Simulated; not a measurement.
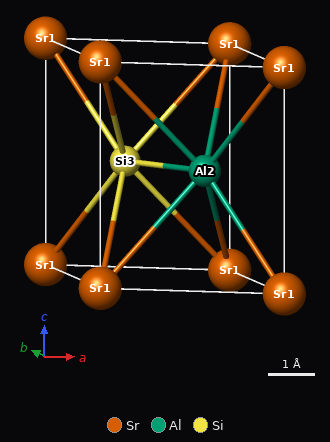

Figure 1. The structure as given in the input (ball-and-stick view of the cell of the calculation, seen slightly off an axis; atoms are numbered from 1 in the order of the input).

# Two runs on SrAlSi

System: SrAlSi (P-6m2, 3 atoms in the cell).
Method of run A: DFT PBE, scalar-relativistic, plane waves, PAW, no spin polarisation.

The structure derives from a Materials Project entry. Text and figures count atoms from 1; the logs count them from 0 in places.

**Input file, run A**
```yaml
crystal:
  lattice:
    - [4.1195, 0.0, 0.0]
    - [-2.05975, 3.5675916509, 0.0]
    - [0.0, 0.0, 4.9776]
  atoms:
    - { symbol: Sr, position: [0.0, 0.0, 0.0] }
    - { symbol: Al, position: [0.6666666667, 0.3333333333, 0.5] }
    - { symbol: Si, position: [0.3333333333, 0.6666666667, 0.5] }
basis:
  ecutwfc: 420
kpoints:
  mp_grid: { grid: [12, 12, 8] }
hamiltonian:
  xc: pbe
scf:
  occupations: { method: gaussian, width: 0.15 }
output:
  forces: true
  stress: true
  eigenvalues: true
```

Launched with:
```bash
dft run input.yaml --threads 1 --pin off --max-ram 2048MiB --backend cpu --events-out ev --progress --plain --runs-dir out
```

Hardware: 1 thread of Arm Neoverse V1, 24 GiB of memory available, shared host.

**Output, shortened to warnings, some set-up lines, iterations and results (run A)**
```
Basis set: ecut = 420 eV, 1397 PW (Γ), exchange–correlation on 60×60×72 points (8 copies of the dense FFT grid, shifted against one another)
Symmetry: 12 space group operations
k-points: 95 of 1152 (time reversal used)
Initial density: superposition of atomic densities (neutral atoms: chi_scale 0, normalization atom), corrected by the library's trained network
[...]
SCF iter   1: F=—  HF=-4718.621551 eV  |F-HF|=—  |Δ(HF+E_count)|=         —  Δρ=2.77e-3  dr2=1.45e-2  ethr=1.77e-3  ⟨swp⟩=6.7  Hψ=9199  notcnv=0
SCF iter   2: F=—  HF=-4718.619901 eV  |F-HF|=—  |Δ(HF+E_count)|=   1.65e-3  Δρ=1.86e-3  dr2=7.34e-3  ethr=8.52e-5  ⟨swp⟩=1.9  Hψ=2339  notcnv=0  defer=1
SCF iter   3: F=—  HF=-4718.618731 eV  |F-HF|=—  |Δ(HF+E_count)|=   1.17e-3  Δρ=7.61e-4  dr2=1.46e-3  ethr=4.32e-5  ⟨swp⟩=2.0  Hψ=1644  notcnv=0  defer=1
SCF iter   4: F=—  HF=-4718.618241 eV  |F-HF|=—  |Δ(HF+E_count)|=   4.90e-4  Δρ=2.62e-4  dr2=1.01e-4  ethr=8.57e-6  ⟨swp⟩=2.1  Hψ=1536  notcnv=0  defer=1
SCF iter   5: F=—  HF=-4718.618225 eV  |F-HF|=—  |Δ(HF+E_count)|=   1.61e-5  Δρ=1.25e-4  dr2=3.75e-5  ethr=5.93e-7  ⟨swp⟩=2.0  Hψ=1663  notcnv=0  defer=1
SCF iter   6: F=—  HF=-4718.618210 eV  |F-HF|=—  |Δ(HF+E_count)|=   1.54e-5  Δρ=4.72e-5  dr2=5.29e-6  ethr=2.21e-7  ⟨swp⟩=2.1  Hψ=1470  notcnv=0  defer=1
SCF iter   7: F=—  HF=-4718.618208 eV  |F-HF|=—  |Δ(HF+E_count)|=   1.63e-6  Δρ=1.00e-5  dr2=2.25e-7  ethr=3.11e-8  ⟨swp⟩=2.0  Hψ=1511  notcnv=0  defer=1
SCF iter   8: F=-4718.618208 eV  HF=-4718.618208 eV  |F-HF|=1.36e-9  |Δ(HF+E_count)|=   5.95e-8  Δρ=1.14e-6  dr2=1.77e-9  ethr=5.88e-10  ⟨swp⟩=6.7  Hψ=6288  notcnv=0
SCF 1 converged in 8 iterations: F = -4718.618208 eV  dr2 = 1.77e-9
SCF converged after 8 iterations
Free energy (F): -4718.618208 eV
Harris-Foulkes:  -4718.618208 eV  (|F-HF|=1.36e-9)
Internal energy: -4718.603302 eV  (E = F + TS)
E sigma→0 (E₀):  -4718.610755 eV
Entropy (-TS):   -0.014906 eV (-4.969 meV/atom)
Fermi energy:    7.527161 eV
--- Per-component energies (eV) ---
  E_band       = -84.585229
  E_kinetic    = 308.878732
  E_local      = -696.834032  (includes V_loc(G=0)·N_el)
  E_nonlocal   = 238.748680
  E_hartree    = 174.773144
  E_xc         = -268.345549
  E_vxc        = -237.902728  (∫ρ·V_xc dr)
  E_paw        = -3675.141691  (= ΣΔE_a)
  E_vpaw       = -47.021968  (= ΣTr[D̂ρ^β])
  E_aug_tail   = 0.000002  (compensation charges beyond the density's cutoff)
  E_ewald      = -800.682589
  E_smearing   = -0.014906  (= −TS)
  E_closure    = 0.000000  (closes the sum)
  Σ components = -4718.618208   (vs F -4718.618208, Δ=0.00e0)
--- Forces (eV/Å), atoms counted from 1 ---
  atom   1  Sr    -0.00000000    -0.00000000     0.00000000
  atom   2  Al     0.00000000     0.00000000     0.00000000
  atom   3  Si     0.00000000    -0.00000000     0.00000000
  max |Σ_I F_I| component: 1.11e-16 eV/Å
--- Stress (GPa, compression-positive) ---
        6.030239       0.000000       0.000000
        0.000000       6.030239       0.000000
        0.000000       0.000000      -1.984111
  P = ⅓ Tr σ = 3.3588 GPa (33.588 kbar)
```

For run B the input was changed thus:
```diff
+  max_iter: 50
+magnetization:
+  spin_polarized: true
+  initial_magnetization: 1
```

What does this change do to the results?

The energy is the same within 0.01 meV per atom. With spin allowed, the absolute moment of the cell comes to 0.00 μB. The SCF takes 18 iterations against 8. On the same kind of shared host run B took about 4.4 times as long. The two runs start from different initial densities, which also moves the count.

**Output, shortened to warnings, some set-up lines, iterations and results (run B)**
```
WARN: the starting moments were not kept: the SCF closed with an absolute magnetisation of 3.4e-6 μB, where they sum to 1 μB in size (3 sites). That is at most 0.1 of that sum. Measured as dr2_m measures the in/out step, that magnetisation stands 7.1e-13 eV from none, at or under the dr2_threshold of 1.0e-7 eV: it is no larger than a step whose dr2_m would equal this threshold. The system may …
Basis set: ecut = 420 eV, 1397 PW (Γ), exchange–correlation on 60×60×72 points (8 copies of the dense FFT grid, shifted against one another)
Symmetry: 12 space group operations
k-points: 95 of 1152 (time reversal used)
Initial density: superposition of atomic densities (chi_scale 0.1, normalization cell, long waves kept (reshape's long-wave potential 0.00 eV rms))
[...]
SCF iter   1: F=—  HF=-4718.323930 eV  |F-HF|=—  |Δ(HF+E_count)|=         —  Δρ=1.61e-2 (↑1.16e-2 ↓1.61e-2)  dr2=4.23e-1  dr2_m=3.29e-2  M=1.000 μB ∫|m|=1.000 μB  β_m=1.00  …
SCF iter   2: F=—  HF=-4718.600787 eV  |F-HF|=—  |Δ(HF+E_count)|=         —  Δρ=1.09e-2 (↑1.02e-2 ↓1.09e-2)  dr2=2.44e-1  dr2_m=1.42e-2  M=0.359 μB ∫|m|=0.371 μB  β_m=0.30  …
SCF iter   3: F=—  HF=-4718.588839 eV  |F-HF|=—  |Δ(HF+E_count)|=   1.19e-2  Δρ=7.55e-3 (↑7.12e-3 ↓7.55e-3)  dr2=1.00e-1  dr2_m=8.69e-3  M=0.306 μB ∫|m|=0.321 μB  β_m=0.30  …
SCF iter   4: F=—  HF=-4718.586357 eV  |F-HF|=—  |Δ(HF+E_count)|=   2.48e-3  Δρ=3.26e-3 (↑3.17e-3 ↓3.26e-3)  dr2=5.48e-3  dr2_m=5.37e-3  M=0.257 μB ∫|m|=0.271 μB  β_m=0.30  …
SCF iter   5: F=—  HF=-4718.595291 eV  |F-HF|=—  |Δ(HF+E_count)|=   8.93e-3  Δρ=2.32e-3 (↑2.30e-3 ↓2.32e-3)  dr2=4.47e-4  dr2_m=3.46e-3  M=0.219 μB ∫|m|=0.232 μB  β_m=0.30  …
[... 9 lines ...]
SCF iter  15: F=—  HF=-4718.618208 eV  |F-HF|=—  |Δ(HF+E_count)|=   1.11e-6  Δρ=6.02e-6 (↑6.02e-6 ↓4.69e-6)  dr2=5.23e-8  dr2_m=1.64e-8  M=0.000 μB ∫|m|=0.001 μB  β_m=0.73  …
SCF iter  16: F=—  HF=-4718.618208 eV  |F-HF|=—  |Δ(HF+E_count)|=   1.68e-7  Δρ=1.27e-6 (↑1.17e-6 ↓1.27e-6)  dr2=3.03e-10  dr2_m=9.64e-10  M=0.000 μB ∫|m|=0.000 μB  β_m=0.85  …
SCF iter  17: F=—  HF=-4718.618208 eV  |F-HF|=—  |Δ(HF+E_count)|=   8.45e-9  Δρ=3.01e-7 (↑3.01e-7 ↓2.23e-7)  dr2=3.94e-11  dr2_m=4.15e-11  M=0.000 μB ∫|m|=0.000 μB  β_m=0.85  …
SCF iter  18: F=-4718.618208 eV  HF=-4718.618208 eV  |F-HF|=6.37e-12  |Δ(HF+E_count)|=  2.30e-10  Δρ=6.18e-8 (↑6.12e-8 ↓6.18e-8)  dr2=6.74e-13  dr2_m=2.42e-12  M=0.000 μB …
SCF 1 converged in 18 iterations: F = -4718.618208 eV  dr2 = 6.74e-13
WARN: the starting moments were not kept: the SCF closed with an absolute magnetisation of 3.4e-6 μB, where they sum to 1 μB in size (3 sites). That is at most 0.1 of that sum. Measured as dr2_m measures the in/out step, that magnetisation stands 7.1e-13 eV from none, at or under the dr2_threshold …
SCF converged after 18 iterations
Magnetization: 0.0000 μB (8.5000 up, 8.5000 down)
Absolute magnetization: 0.0000 μB (∫|ρ↑−ρ↓|, with the PAW one-centre terms)
Spin contamination: 0.0000 ħ² per cell (⟨S²⟩ above its minimum at these occupations)
Per-site moments (μB) at R_I (Å): [(4.106853882740423e-7, 1.4200359994846563), (-3.261753208832056e-7, 0.9810877039961243), (4.750471191907986e-7, 0.9810877039961243)]
Free energy (F): -4718.618208 eV
Harris-Foulkes:  -4718.618208 eV  (|F-HF|=6.37e-12)
Internal energy: -4718.603302 eV  (E = F + TS)
E sigma→0 (E₀):  -4718.610755 eV
Entropy (-TS):   -0.014906 eV (-4.969 meV/atom)
Fermi energy:    7.527161 eV
--- Per-component energies (eV) ---
  E_band       = -84.585144
  E_kinetic    = 308.878741
  E_local      = -696.833932  (includes V_loc(G=0)·N_el)
  E_nonlocal   = 238.748764
  E_hartree    = 174.772997
  E_xc         = -268.345573
  E_vxc        = -237.902753  (∫ρ·V_xc dr)
  E_paw        = -3675.141712  (= ΣΔE_a)
[...]
```

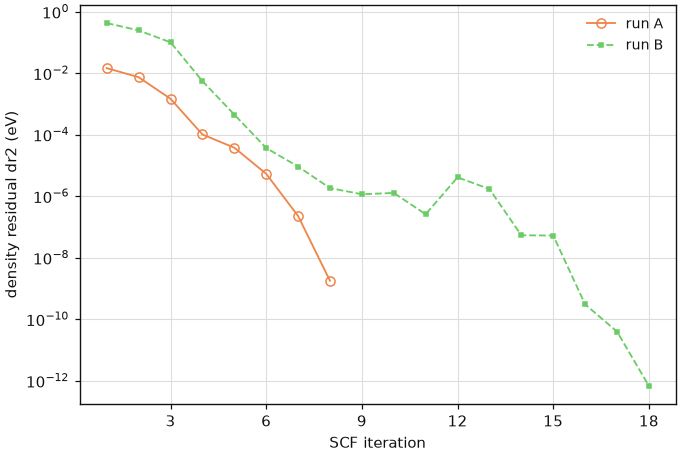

Figure 2. Convergence of the two runs: density residual dr2 against the SCF iteration. Run A takes 8 iterations in all, and run B takes 18.

**The two runs side by side**

| quantity | run A | run B |
| --- | --- | --- |
| outcome | converged | converged |
| free energy per atom (eV) | −1572.8727 | −1572.8727 |
| energy per atom, smearing taken to zero (eV) | −1572.8703 | −1572.8703 |
| gap on the mesh (eV) | 0.00 | 0.00 |
| pressure (GPa) | 3.36 | 3.36 |
| largest force (eV/Å) | 0.000 | 0.000 |
| SCF iterations | 8 | 18 |
| irreducible k-points | 95 | 95 |
| plane waves at Γ | 1397 | 1397 |
| net moment of the cell (μB) | – | 0.00 |
| absolute moment of the cell (μB) | – | 0.00 |
| wall time (shared host) | 9.2 s | 40 s |

For run B: This input holds a deliberate fault: a spin that needn't suit the system (`magnetization`). It hardly changed the energy here: the run converged to that of the sound run within 1 meV per atom. Warnings: starting moments were lost or changed.
